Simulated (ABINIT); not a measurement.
**Run report: CSO, G0W0 calculation (part 4 of 4)**

The same run, continued: CSO (Cm, 3 atoms in the cell); Kohn-Sham DFT of a periodic cell, PBEsol, PseudoDojo NC SR PBEsol v0.4.1 standard, G0W0, no spin polarisation (ABINIT 10.8.3); cutoff 1006.82 eV, 4×4×4 k-mesh, fixed occupations. The structure derives from a Materials Project entry.

Geometry of the input (Å; fractional positions):
```
2.6007  -3.6279  0.0000
2.6007  3.6279  0.0000
-0.9310  0.0000  4.1416
S  0.3117  0.3117  0.9985
O  0.7837  0.7837  0.4364
C  0.5804  0.5804  0.2483
```

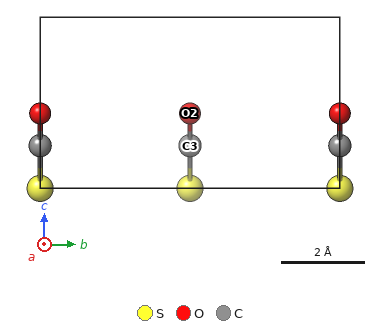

Fig. 1: The structure (ball-and-stick view of the cell 2 times as large as that of the calculation, set on its symmetry axes, along the a axis; atoms are numbered from 1 in the order of the input). An atom can appear more than once, as a periodic image.

Output, continued
```
--- !SelfEnergy_ee
iteration_state: {dtset: 4, }
kpoint     : [   0.250,    0.250,    0.250, ]
spin       : 1
KS_gap     :    5.216
QP_gap     :    9.235
Delta_QP_KS:    4.020
data: !SigmaeeData |
     Band     E0 <VxcDFT>   SigX SigC(E0)      Z dSigC/dE  Sig(E)    E-E0       E
        7  -3.074 -13.990 -17.709   1.088   0.804  -0.243 -16.106  -2.116  -5.190
        8  -2.951 -14.277 -17.954   1.094   0.803  -0.245 -16.352  -2.075  -5.026
        9   2.264 -13.890  -8.621  -2.864   0.809  -0.237 -11.945   1.945   4.209
       10   2.311 -13.876  -8.639  -2.836   0.809  -0.236 -11.933   1.943   4.254
...

--- !SelfEnergy_ee
iteration_state: {dtset: 4, }
kpoint     : [   0.500,    0.250,    0.250, ]
spin       : 1
KS_gap     :    5.231
QP_gap     :    9.201
Delta_QP_KS:    3.970
data: !SigmaeeData |
     Band     E0 <VxcDFT>   SigX SigC(E0)      Z dSigC/dE  Sig(E)    E-E0       E
        7  -3.106 -14.105 -17.871   1.147   0.804  -0.244 -16.210  -2.105  -5.212
        8  -3.061 -13.935 -17.633   1.075   0.805  -0.243 -16.045  -2.110  -5.171
        9   2.170 -13.378  -8.265  -2.825   0.813  -0.230 -11.518   1.860   4.030
       10   2.186 -13.579  -8.472  -2.787   0.812  -0.232 -11.696   1.882   4.069
...

--- !SelfEnergy_ee
iteration_state: {dtset: 4, }
kpoint     : [  -0.250,    0.250,    0.250, ]
spin       : 1
KS_gap     :    5.348
QP_gap     :    9.357
Delta_QP_KS:    4.009
data: !SigmaeeData |
     Band     E0 <VxcDFT>   SigX SigC(E0)      Z dSigC/dE  Sig(E)    E-E0       E
        7  -3.261 -13.533 -17.295   1.090   0.805  -0.242 -15.683  -2.151  -5.412
        8  -3.097 -13.907 -17.628   1.085   0.805  -0.242 -16.029  -2.121  -5.218
        9   2.251 -13.554  -8.402  -2.826   0.812  -0.232 -11.666   1.887   4.139
       10   2.460 -14.345  -9.093  -2.812   0.806  -0.241 -12.380   1.965   4.425
...

--- !SelfEnergy_ee
iteration_state: {dtset: 4, }
kpoint     : [   0.500,    0.500,    0.250, ]
spin       : 1
KS_gap     :    5.662
QP_gap     :    9.728
Delta_QP_KS:    4.065
data: !SigmaeeData |
     Band     E0 <VxcDFT>   SigX SigC(E0)      Z dSigC/dE  Sig(E)    E-E0       E
        7  -3.265 -13.550 -17.319   1.096   0.805  -0.242 -15.702  -2.152  -5.417
        8  -3.234 -13.905 -17.735   1.183   0.804  -0.244 -16.034  -2.128  -5.363
        9   2.428 -14.138  -8.936  -2.802   0.807  -0.239 -12.201   1.937   4.365
       10   2.480 -14.134  -8.757  -2.925   0.807  -0.240 -12.156   1.977   4.457
...

--- !SelfEnergy_ee
iteration_state: {dtset: 4, }
kpoint     : [  -0.250,    0.500,    0.250, ]
spin       : 1
KS_gap     :    5.641
QP_gap     :    9.771
Delta_QP_KS:    4.130
data: !SigmaeeData |
     Band     E0 <VxcDFT>   SigX SigC(E0)      Z dSigC/dE  Sig(E)    E-E0       E
        7  -3.310 -13.587 -17.416   1.151   0.805  -0.242 -15.743  -2.156  -5.466
        8  -3.135 -13.843 -17.567   1.086   0.804  -0.243 -15.965  -2.122  -5.257
        9   2.506 -14.484  -9.120  -2.865   0.804  -0.244 -12.476   2.008   4.514
       10   2.657 -14.768  -9.284  -2.925   0.801  -0.248 -12.718   2.051   4.708
...

--- !SelfEnergy_ee
iteration_state: {dtset: 4, }
kpoint     : [  -0.250,   -0.250,    0.250, ]
spin       : 1
KS_gap     :    5.221
QP_gap     :    9.217
Delta_QP_KS:    3.996
data: !SigmaeeData |
     Band     E0 <VxcDFT>   SigX SigC(E0)      Z dSigC/dE  Sig(E)    E-E0       E
        7  -3.215 -13.558 -17.311   1.082   0.806  -0.241 -15.711  -2.153  -5.368
        8  -2.993 -14.152 -17.839   1.093   0.804  -0.244 -16.236  -2.084  -5.077
        9   2.228 -13.726  -8.520  -2.846   0.810  -0.234 -11.814   1.912   4.140
       10   2.425 -14.306  -9.073  -2.797   0.806  -0.240 -12.341   1.964   4.390
...

--- !SelfEnergy_ee
iteration_state: {dtset: 4, }
kpoint     : [   0.000,    0.000,    0.500, ]
spin       : 1
KS_gap     :    5.204
QP_gap     :    9.271
Delta_QP_KS:    4.068
data: !SigmaeeData |
     Band     E0 <VxcDFT>   SigX SigC(E0)      Z dSigC/dE  Sig(E)    E-E0       E
        7  -3.408 -13.437 -17.290   1.169   0.805  -0.243 -15.597  -2.160  -5.568
        8  -2.923 -13.966 -17.557   0.966   0.805  -0.242 -16.080  -2.114  -5.037
        9   2.280 -14.047  -8.874  -2.755   0.808  -0.237 -12.093   1.954   4.234
       10   2.717 -14.631  -9.206  -2.919   0.802  -0.247 -12.621   2.010   4.728
...

--- !SelfEnergy_ee
iteration_state: {dtset: 4, }
kpoint     : [   0.250,    0.000,    0.500, ]
spin       : 1
KS_gap     :    5.191
QP_gap     :    9.220
Delta_QP_KS:    4.030
data: !SigmaeeData |
     Band     E0 <VxcDFT>   SigX SigC(E0)      Z dSigC/dE  Sig(E)    E-E0       E
        7  -3.194 -13.983 -17.778   1.174   0.803  -0.245 -16.088  -2.105  -5.300
        8  -2.990 -13.927 -17.569   1.009   0.805  -0.242 -16.047  -2.120  -5.109
        9   2.201 -13.770  -8.685  -2.729   0.811  -0.234 -11.861   1.910   4.111
       10   2.512 -14.184  -8.804  -2.940   0.806  -0.241 -12.218   1.966   4.478
...

--- !SelfEnergy_ee
iteration_state: {dtset: 4, }
kpoint     : [   0.500,    0.000,    0.500, ]
spin       : 1
KS_gap     :    5.046
QP_gap     :    8.965
Delta_QP_KS:    3.919
data: !SigmaeeData |
     Band     E0 <VxcDFT>   SigX SigC(E0)      Z dSigC/dE  Sig(E)    E-E0       E
        7  -3.067 -14.074 -17.805   1.108   0.804  -0.244 -16.183  -2.109  -5.177
        8  -2.969 -14.303 -18.002   1.112   0.803  -0.245 -16.380  -2.077  -5.046
        9   2.078 -13.390  -8.455  -2.671   0.814  -0.229 -11.548   1.842   3.920
       10   2.337 -13.822  -8.469  -2.951   0.809  -0.237 -11.880   1.942   4.278
...

--- !SelfEnergy_ee
iteration_state: {dtset: 4, }
kpoint     : [   0.250,    0.250,    0.500, ]
spin       : 1
KS_gap     :    5.146
QP_gap     :    9.083
Delta_QP_KS:    3.938
data: !SigmaeeData |
     Band     E0 <VxcDFT>   SigX SigC(E0)      Z dSigC/dE  Sig(E)    E-E0       E
        7  -3.066 -13.882 -17.581   1.061   0.805  -0.242 -16.006  -2.124  -5.190
        8  -2.989 -14.452 -18.193   1.170   0.802  -0.247 -16.514  -2.062  -5.051
        9   2.157 -13.568  -8.518  -2.740   0.812  -0.231 -11.692   1.876   4.033
       10   2.279 -13.663  -8.395  -2.911   0.810  -0.234 -11.754   1.910   4.189
...

--- !SelfEnergy_ee
iteration_state: {dtset: 4, }
kpoint     : [   0.500,    0.250,    0.500, ]
spin       : 1
KS_gap     :    5.583
QP_gap     :    9.654
Delta_QP_KS:    4.071
data: !SigmaeeData |
     Band     E0 <VxcDFT>   SigX SigC(E0)      Z dSigC/dE  Sig(E)    E-E0       E
        7  -3.222 -13.891 -17.703   1.168   0.804  -0.244 -16.016  -2.125  -5.347
        8  -3.196 -13.771 -17.541   1.121   0.805  -0.243 -15.903  -2.132  -5.328
        9   2.387 -14.025  -8.818  -2.808   0.808  -0.237 -12.086   1.939   4.326
       10   2.578 -14.407  -8.962  -2.956   0.804  -0.244 -12.405   2.002   4.580
...

--- !SelfEnergy_ee
iteration_state: {dtset: 4, }
kpoint     : [  -0.250,    0.250,    0.500, ]
spin       : 1
KS_gap     :    5.620
QP_gap     :    9.766
Delta_QP_KS:    4.146
data: !SigmaeeData |
     Band     E0 <VxcDFT>   SigX SigC(E0)      Z dSigC/dE  Sig(E)    E-E0       E
        7  -3.408 -13.501 -17.367   1.180   0.804  -0.243 -15.661  -2.161  -5.569
        8  -3.141 -13.755 -17.483   1.072   0.805  -0.242 -15.894  -2.139  -5.280
        9   2.480 -14.401  -9.055  -2.854   0.805  -0.242 -12.395   2.007   4.486
       10   2.808 -14.984  -9.421  -2.975   0.799  -0.252 -12.916   2.068   4.875
...

--- !SelfEnergy_ee
iteration_state: {dtset: 4, }
kpoint     : [   0.500,    0.500,    0.500, ]
spin       : 1
KS_gap     :    6.034
QP_gap     :   10.254
Delta_QP_KS:    4.221
data: !SigmaeeData |
     Band     E0 <VxcDFT>   SigX SigC(E0)      Z dSigC/dE  Sig(E)    E-E0       E
        7  -3.430 -13.453 -17.334   1.183   0.804  -0.243 -15.623  -2.169  -5.599
        8  -3.355 -13.501 -17.359   1.165   0.805  -0.242 -15.670  -2.169  -5.524
        9   2.679 -14.762  -9.282  -2.920   0.801  -0.248 -12.710   2.052   4.730
       10   2.837 -15.046  -9.473  -2.972   0.798  -0.253 -12.970   2.076   4.913
...

 New Fermi energy :       -4.248909E-02 Ha ,   -1.156187E+00 eV

 === QP Band Gaps ===
  >>>> For spin  1
   Minimum direct gap =   8.9651 [eV], located at k-point      :   0.5000  0.0000  0.5000
   Fundamental gap    =   8.8411 [eV], Top of valence bands at :   0.5000  0.0000  0.0000
                                       Bottom of conduction at :   0.5000  0.5000  0.0000

== END DATASET(S) ==============================================================
================================================================================

 -outvars: echo values of variables after computation  --------
            acell      1.0000000000E+00  1.0000000000E+00  1.0000000000E+00 Bohr
           etotal1    -3.3475557600E+01
           etotal3     0.0000000000E+00
           etotal4     0.0000000000E+00
            fcart1    -1.3808081096E-03  1.8223106965E-19 -1.2978592879E-03
                      -1.4378857670E-02 -1.2140696834E-19 -1.2424271638E-02
                       1.5759665779E-02 -6.0824101314E-20  1.3722130926E-02
            fcart3     0.0000000000E+00  0.0000000000E+00  0.0000000000E+00
                       0.0000000000E+00  0.0000000000E+00  0.0000000000E+00
                       0.0000000000E+00  0.0000000000E+00  0.0000000000E+00
            fcart4     0.0000000000E+00  0.0000000000E+00  0.0000000000E+00
                       0.0000000000E+00  0.0000000000E+00  0.0000000000E+00
                       0.0000000000E+00  0.0000000000E+00  0.0000000000E+00
            rprim      4.9146409679E+00 -6.8556637082E+00  0.0000000000E+00
                       4.9146409679E+00  6.8556637082E+00  0.0000000000E+00
                      -1.7593161248E+00  0.0000000000E+00  7.8265331815E+00
           strten1     4.1016098482E-05  1.2540099999E-05  3.8333572609E-05
                       0.0000000000E+00  3.4760716428E-05  0.0000000000E+00
           strten3     0.0000000000E+00  0.0000000000E+00  0.0000000000E+00
                       0.0000000000E+00  0.0000000000E+00  0.0000000000E+00
           strten4     0.0000000000E+00  0.0000000000E+00  0.0000000000E+00
                       0.0000000000E+00  0.0000000000E+00  0.0000000000E+00
           xangst      6.9159455818E-01 -1.2205183169E-17  4.1354312708E+00
                       3.6702696813E+00 -1.7605553044E-17  1.8075243831E+00
                       2.7876368007E+00  3.0953251266E-16  1.0285513632E+00
             xred      3.1168200000E-01  3.1168200000E-01  9.9850500000E-01
                       7.8374200000E-01  7.8374200000E-01  4.3642900000E-01
                       5.8038700000E-01  5.8038700000E-01  2.4834500000E-01
 Calculation completed.
```

Summary

```json
{"quantity": "outcome", "value": "converged"}
{"quantity": "space group (tolerance 0.01 Å)", "value": "Cm (8)"}
{"quantity": "electrons treated", "value": "16"}
{"quantity": "quasiparticle gap", "value": "8.84 eV"}
{"quantity": "gap on the k-point mesh", "value": "4.92 eV"}
{"quantity": "hardware", "value": "4 threads of Arm Neoverse V2, 24 GiB of memory available, shared host"}
{"quantity": "wall time", "value": "24 min (CPU time 1.6 h)"}
{"quantity": "peak memory", "value": "3.3 GiB"}
```

Further notes kept with the run: Slow version without MPI-IO support. Processors send data to master. Points of doubt noted for this run: bands and screening cutoff small.
